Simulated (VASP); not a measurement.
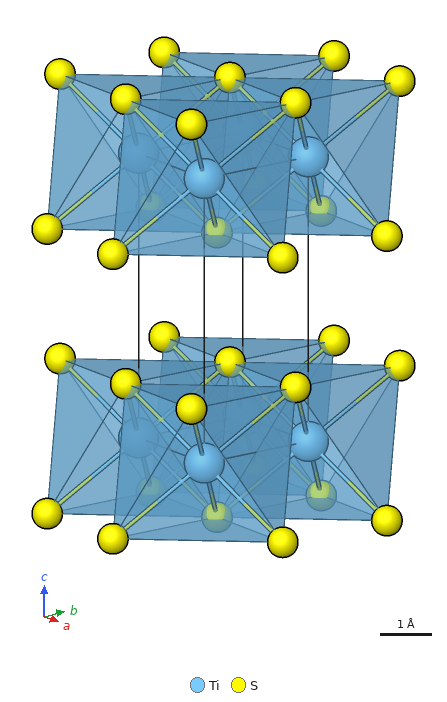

Figure 1. The structure as given in the input (polyhedral view of the cell of the calculation, seen slightly off an axis; polyhedra are completed across the faces of the cell). An atom can appear more than once, as a periodic image.

## TiS$_{2}$: single-point calculation

- system: TiS$_{2}$ (3 atoms in the cell)
- method: DFT, r2SCAN, plane waves, PAW (VASP 6.6.1)

The structure derives from an entry of the Crystallography Open Database. The geometry comes from this level: r2scan-rvv10 (a point of a series of strains).

**INCAR**
```
ENCUT = 520.000000
SIGMA = 0.020000
EDIFF = 1.00e-07
ALGO = Normal
METAGGA = R2SCAN
PREC = Accurate
IBRION = -1
ISIF = 2
ISMEAR = -1
NBANDS = 19
NELM = 120
NSW = 0
LASPH = .TRUE.
LCHARG = .FALSE.
LWAVE = .FALSE.
LREAL = .FALSE.
```

**KPOINTS**
```
KPOINTS created by Atomic Simulation Environment
0
Gamma
12 12 4
0 0 0
```

**KPOINTS_OPT**
```
special points
7
Reciprocal
0.0000000000 0.0000000000 0.0000000000 1
0.5000000000 0.0000000000 0.0000000000 1
0.3333333333 0.3333333333 0.0000000000 1
0.0000000000 0.0000000000 0.5000000000 1
0.5000000000 0.0000000000 0.5000000000 1
0.3333333333 0.3333333333 0.5000000000 1
0.0000000000 0.5000000000 0.5000000000 1
```

**POSCAR**
```
Ti S
 1.0000000000000000
     3.4109118719369875   -0.0000000000293028   -0.0000000000000000
    -1.7054559359431167    2.9539363311820166    0.0000000000000000
    -0.0000000000000000    0.0000000000000000    5.7407101477232176
 Ti  S
   1   2
Cartesian
  0.0000000000000000  0.0000000000000000 -0.0000000000000000
  0.0000000000169181  1.9692908874449104  1.4055207846752242
  1.7054559359769523  0.9846454437078038  4.3351893630479950
```

Machine: 1 CPU thread, shared host.

Run as:
```bash
mpirun -np 1 vasp_std
```

**OSZICAR**
```
N       E                     dE             d eps       ncg     rms          rms(c)
DAV:   1     0.198475003828E+03    0.19848E+03   -0.11841E+04  2622   0.129E+03
DAV:   2    -0.199803852651E+02   -0.21846E+03   -0.21091E+03  2716   0.346E+02
DAV:   3    -0.418543809341E+02   -0.21874E+02   -0.21311E+02  3812   0.104E+02
DAV:   4    -0.426987269725E+02   -0.84435E+00   -0.84068E+00  3625   0.193E+01
DAV:   5    -0.427278176681E+02   -0.29091E-01   -0.29066E-01  3770   0.326E+00    0.154E+01
DAV:   6    -0.337969797131E+02    0.89308E+01   -0.22387E+01  2932   0.519E+01    0.871E+00
DAV:   7    -0.336152156237E+02    0.18176E+00   -0.75553E+00  3139   0.205E+01    0.607E+00
DAV:   8    -0.335807306112E+02    0.34485E-01   -0.27808E+00  3321   0.126E+01    0.339E+00
DAV:   9    -0.334827053390E+02    0.98025E-01   -0.99096E-01  3093   0.724E+00    0.463E-01
DAV:  10    -0.334779182199E+02    0.47871E-02   -0.45699E-02  3014   0.148E+00    0.495E-01
DAV:  11    -0.334801682261E+02   -0.22500E-02   -0.10564E-02  3728   0.752E-01    0.336E-01
DAV:  12    -0.334794601522E+02    0.70807E-03   -0.20018E-03  2995   0.327E-01    0.242E-01
DAV:  13    -0.334789648540E+02    0.49530E-03   -0.14507E-03  3280   0.316E-01    0.600E-02
DAV:  14    -0.334789348949E+02    0.29959E-04   -0.90325E-05  3448   0.721E-02    0.475E-02
DAV:  15    -0.334789220873E+02    0.12808E-04   -0.18187E-05  3942   0.277E-02    0.292E-02
DAV:  16    -0.334789177162E+02    0.43711E-05   -0.22320E-05  3767   0.337E-02    0.776E-03
DAV:  17    -0.334789171256E+02    0.59064E-06   -0.15669E-06  3075   0.892E-03    0.381E-03
DAV:  18    -0.334789171777E+02   -0.52111E-07   -0.51863E-08  1830   0.169E-03
   1 F= -.33478917E+02 E0= -.33478901E+02  d E =-.314280E-04
       N       E                     dE             ncg
DAV:   1     0.177491108411E+04   -0.53728E+04      266
DAV:   2     0.340318148522E+03   -0.14346E+04      291
DAV:   3     0.212923489412E+03   -0.12739E+03      379
DAV:   4     0.208839488464E+03   -0.40840E+01      353
DAV:   5     0.208686650696E+03   -0.15284E+00      352
DAV:   6     0.208685258164E+03   -0.13925E-02      350
DAV:   7     0.208685235272E+03   -0.22892E-04      336
DAV:   8     0.208685234742E+03   -0.53016E-06      334
DAV:   9     0.208685234735E+03   -0.68953E-08      184
```

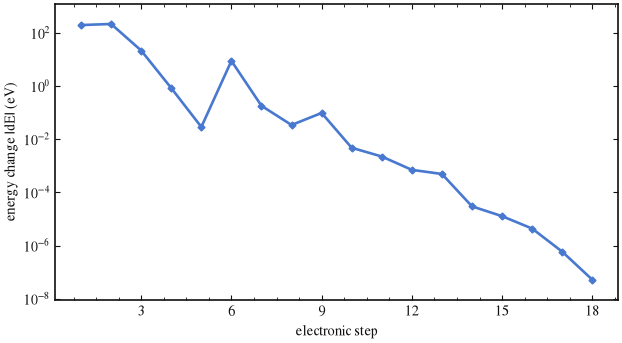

Figure 2. Convergence of the self-consistent field: energy change |dE| against the electronic step. It takes 18 electronic steps. The density is held fixed in the first few steps, and dE rises again when its update begins.

**Parts of OUTCAR**
```
k-points           NKPTS =     69   k-points in BZ     NKDIM =     69   number of bands    NBANDS=     19

   NELECT =      24.0000    total number of electrons

   dimension x,y,z NGX =    28 NGY =   28 NGZ =   48
   dimension x,y,z NGXF=    56 NGYF=   56 NGZF=   96

  energy-cutoff  :      520.00
  volume of cell :       57.84
      direct lattice vectors                 reciprocal lattice vectors
     3.410911872 -0.000000000  0.000000000     0.293176733  0.169265666  0.000000000
    -1.705455936  2.953936331  0.000000000     0.000000000  0.338531332  0.000000000
     0.000000000  0.000000000  5.740710148     0.000000000  0.000000000  0.174194477

 k-points in reciprocal lattice and weights: KPOINTS created by Atomic Simulation Env
   0.00000000  0.00000000  0.00000000       0.002
   0.08333333 -0.00000000  0.00000000       0.010
   0.16666667 -0.00000000  0.00000000       0.010
   0.25000000 -0.00000000  0.00000000       0.010
   0.33333333  0.00000000  0.00000000       0.010
   0.41666667 -0.00000000  0.00000000       0.010
   0.50000000 -0.00000000  0.00000000       0.005
   0.08333333  0.08333333  0.00000000       0.010
   0.16666667  0.08333333  0.00000000       0.021
   0.25000000  0.08333333  0.00000000       0.021
   0.33333333  0.08333333  0.00000000       0.021
   0.41666667  0.08333333  0.00000000       0.021
   0.16666667  0.16666667  0.00000000       0.010
   0.25000000  0.16666667  0.00000000       0.021
   0.33333333  0.16666667  0.00000000       0.021
   0.41666667  0.16666667  0.00000000       0.010
   0.25000000  0.25000000  0.00000000       0.010
   0.33333333  0.25000000  0.00000000       0.021
   0.33333333  0.33333333  0.00000000       0.003
   0.00000000  0.00000000  0.25000000       0.003
   0.08333333 -0.00000000  0.25000000       0.010
   0.00000000  0.08333333  0.25000000       0.010
   0.16666667 -0.00000000  0.25000000       0.010
  -0.00000000  0.16666667  0.25000000       0.010
   0.25000000 -0.00000000  0.25000000       0.010
   0.00000000  0.25000000  0.25000000       0.010
   0.33333333  0.00000000  0.25000000       0.010
   0.00000000  0.33333333  0.25000000       0.010
   0.41666667 -0.00000000  0.25000000       0.010
   0.00000000  0.41666667  0.25000000       0.010
   0.50000000 -0.00000000  0.25000000       0.010
   0.08333333  0.08333333  0.25000000       0.021
   0.16666667  0.08333333  0.25000000       0.021
  -0.08333333  0.25000000  0.25000000       0.021
   0.25000000  0.08333333  0.25000000       0.021
  -0.08333333  0.33333333  0.25000000       0.021
   0.33333333  0.08333333  0.25000000       0.021
  -0.08333333  0.41666667  0.25000000       0.021
   0.41666667  0.08333333  0.25000000       0.021
  -0.08333333  0.50000000  0.25000000       0.021
   0.16666667  0.16666667  0.25000000       0.021
   0.25000000  0.16666667  0.25000000       0.021
  -0.16666667  0.41666667  0.25000000       0.021
   0.33333333  0.16666667  0.25000000       0.021
  -0.16666667  0.50000000  0.25000000       0.021
   0.41666667  0.16666667  0.25000000       0.021
   0.25000000  0.25000000  0.25000000       0.021
   0.33333333  0.25000000  0.25000000       0.021
  -0.25000000 -0.41666667  0.25000000       0.021
   0.33333333  0.33333333  0.25000000       0.007
   0.00000000  0.00000000  0.50000000       0.002
   0.08333333 -0.00000000  0.50000000       0.010
   0.16666667 -0.00000000  0.50000000       0.010
   0.25000000 -0.00000000  0.50000000       0.010
   0.33333333  0.00000000  0.50000000       0.010
   0.41666667 -0.00000000  0.50000000       0.010
   0.50000000 -0.00000000  0.50000000       0.005
   0.08333333  0.08333333  0.50000000       0.010
   0.16666667  0.08333333  0.50000000       0.021
   0.25000000  0.08333333  0.50000000       0.021
   0.33333333  0.08333333  0.50000000       0.021
   0.41666667  0.08333333  0.50000000       0.021
   0.16666667  0.16666667  0.50000000       0.010
   0.25000000  0.16666667  0.50000000       0.021
   0.33333333  0.16666667  0.50000000       0.021
   0.41666667  0.16666667  0.50000000       0.010
   0.25000000  0.25000000  0.50000000       0.010
   0.33333333  0.25000000  0.50000000       0.021
   0.33333333  0.33333333  0.50000000       0.003

 E-fermi :   5.2754

 k-point     1 :       0.0000    0.0000    0.0000
  band No.  band energies     occupation
      1     -54.8792      2.00000
      2     -30.0581      2.00000
      3     -30.0107      2.00000
      4     -30.0107      2.00000
      5      -9.1923      2.00000
      6      -7.4672      2.00000
      7      -0.2715      2.00000
      8       2.1560      2.00000
      9       2.1560      2.00000
     10       5.0530      1.99997
     11       5.1981      1.95898
     12       5.1981      1.95898
     13       5.8406      0.00000
     14       5.8407      0.00000
     15       6.3790      0.00000
     16       8.8983      0.00000
     17       8.8984      0.00000
     18      11.8851      0.00000
     19      12.8850      0.00000

 k-point     2 :       0.0833   -0.0000    0.0000
  band No.  band energies     occupation
      1     -54.8784      2.00000
      2     -30.0563      2.00000
      3     -30.0198      2.00000
      4     -30.0128      2.00000
      5      -9.1074      2.00000
      6      -7.4506      2.00000
      7      -0.1678      2.00000
      8       2.0028      2.00000
      9       2.1854      2.00000
     10       4.5127      2.00000
     11       4.8165      2.00000
     12       5.0741      1.99992
     13       6.0075      0.00000
     14       6.1984      0.00000
     15       6.5082      0.00000
     16       8.7037      0.00000
     17       8.8485      0.00000
     18      12.3714      0.00000
     19      13.2268      0.00000

 k-point     3 :       0.1667   -0.0000    0.0000
  band No.  band energies     occupation
      1     -54.8761      2.00000
      2     -30.0515      2.00000
      3     -30.0441      2.00000
      4     -30.0183      2.00000
      5      -8.8637      2.00000
      6      -7.4060      2.00000
      7       0.1326      2.00000
      8       1.6641      2.00000
      9       2.2584      2.00000
     10       3.3360      2.00000
     11       4.2918      2.00000
     12       4.9195      2.00000
     13       5.9711      0.00000
     14       6.6255      0.00000
     15       6.7904      0.00000
     16       8.5461      0.00000
     17       8.7866      0.00000
     18      13.1796      0.00000
     19      13.9667      0.00000

 k-point     4 :       0.2500   -0.0000    0.0000
  band No.  band energies     occupation
      1     -54.8730      2.00000
      2     -30.0779      2.00000
      3     -30.0442      2.00000
      4     -30.0259      2.00000
      5      -8.4962      2.00000
      6      -7.3487      2.00000
      7       0.5901      2.00000
      8       1.3029      2.00000
      9       2.1482      2.00000
     10       2.3320      2.00000
     11       3.8736      2.00000
     12       4.3885      2.00000
     13       5.8492      0.00000
     14       6.8517      0.00000
     15       7.0579      0.00000
     16       8.7192      0.00000
     17       8.8468      0.00000
     18      13.2684      0.00000
     19      14.2641      0.00000

 k-point     5 :       0.3333    0.0000    0.0000
  band No.  band energies     occupation
      1     -54.8700      2.00000
      2     -30.1110      2.00000
      3     -30.0374      2.00000
      4     -30.0335      2.00000
      5      -8.0696      2.00000
      6      -7.3032      2.00000
      7       0.6993      2.00000
      8       1.2100      2.00000
      9       1.4214      2.00000
     10       2.3580      2.00000
     11       3.6181      2.00000
     12       3.6582      2.00000
     13       5.7286      0.00000
     14       6.9118      0.00000
     15       7.2626      0.00000
     16       8.9754      0.00000
     17       9.0074      0.00000
     18      12.9631      0.00000
     19      13.6190      0.00000

 [... the levels of 63 k-points are left out ...]

 k-point    69 :       0.3333    0.3333    0.5000
  band No.  band energies     occupation
      1     -54.8653      2.00000
      2     -30.1027      2.00000
      3     -30.1027      2.00000
      4     -30.0273      2.00000
      5      -7.2663      2.00000
      6      -7.2663      2.00000
      7       0.6463      2.00000
      8       0.6463      2.00000
      9       1.1772      2.00000
     10       2.0896      2.00000
     11       2.8288      2.00000
     12       2.8288      2.00000
     13       6.5742      0.00000
     14       6.9209      0.00000
     15       6.9210      0.00000
     16       8.9581      0.00000
     17       8.9581      0.00000
     18      13.5623      0.00000
     19      13.5624      0.00000

  Total        0.3762076      0.3762076      0.3721493      0.0000000      0.0000000      0.0000000
  in kB       10.4207964     10.4207964     10.3083842      0.0000000      0.0000000      0.0000000
  external PRESSURE =      10.3833257 kB  Pullay stress =       0.0000000 kB

 POSITION                                       TOTAL-FORCE (eV/Angst)
 -----------------------------------------------------------------------------------
      0.00000      0.00000      0.00000         0.000000     -0.000000      0.000000
      0.00000      1.96929      1.40552        -0.000000      0.000000     -0.031234
      1.70546      0.98465      4.33519         0.000000     -0.000000      0.031234
 -----------------------------------------------------------------------------------
    total drift:                               -0.000000     -0.000000     -0.000000

  FREE ENERGIE OF THE ION-ELECTRON SYSTEM (eV)
  ---------------------------------------------------
  free  energy   TOTEN  =       -33.4789171777 eV

  energy  without entropy=      -33.4788857497  energy(sigma->0) =      -33.47890146
```

**Key numbers**

| quantity | value |
| --- | --- |
| outcome | converged |
| space group (tolerance 0.01 Å) | P-3m1 (164) |
| electrons treated | 24 |
| free energy | −33.4789 eV |
| Fermi energy | 5.275 eV |
| band gap | 0.16 eV |
| pressure | 1.04 GPa |
| largest force (length of the vector) | 0.031 eV/Å |
| wall time | 4.7 min |
| peak memory | 0.26 GiB |

Hardware: one MPI rank of Intel Xeon Platinum 8488C. The machine was shared with other jobs.
